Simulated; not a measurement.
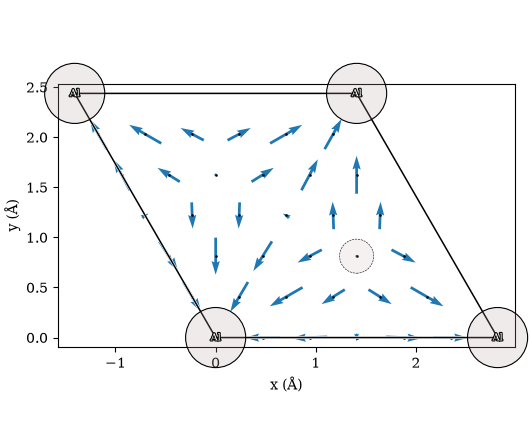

H on an Al(001) slab cut from the P6_3/mmc phase, its upper half relaxed before the scan (36 atoms of substrate and one adsorbate in a 2 × 2 cell). 
- H is moved over the surface cell at a fixed height above a rigid substrate; the origin of the map has the adsorbate above Al33; the height is held at 3.10 Å.
- Places are given modulo a cell vector. The map is drawn in real space over the plane of the surface.
- The scan uses a 6 × 6 grid; 10 points were computed and 26 follow by symmetry.
- Places are given in fractions of the 1 × 1 surface cell.
- The runs have no spin polarisation, so an open-shell adsorbate far from the surface lies too high. At a fixed height the lowest place need not be the adsorption site.
- Theory: DFT PBE+D3(BJ), scalar-relativistic, plane waves, PAW. Settings: cutoff 420 eV, k-mesh 6×6×1, gaussian smearing 0.1 eV, no spin polarisation.

In the figure: dots at the grid points, arrows along the force (downhill), their lengths compressed, labelled circles for the atoms of the top layer and small ones for the second layer, the outline of one cell of the plane.

**The arrows alone are given. Where is the energy lowest?**

The arrows converge at the top site over a surface Al atom, (0/6, 0/6) of the cell vectors (read from the interpolated surface).

The energy map of the same scan:

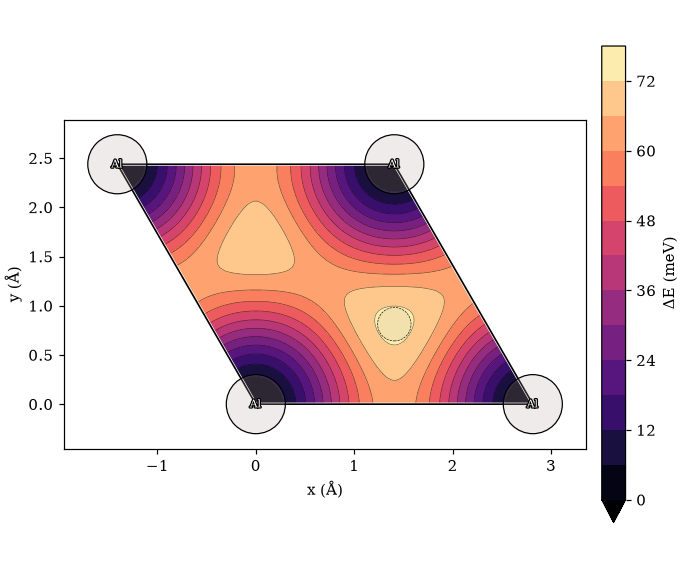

Energies are in meV, from the lowest grid point; between grid points the surface is interpolated.

PAW datasets: the set soft_1.

The run behind this (37 atoms in its input) needed 12 min of wall time on 2 threads of Intel Xeon Platinum 8259CL (Skylake/Cascade Lake). Launch command: `dft run input.yaml --threads 2 --pin off --max-ram 6144MiB --backend cpu --events-out ev --progress --plain --runs-dir out`. The host was shared, and the program was a development build.
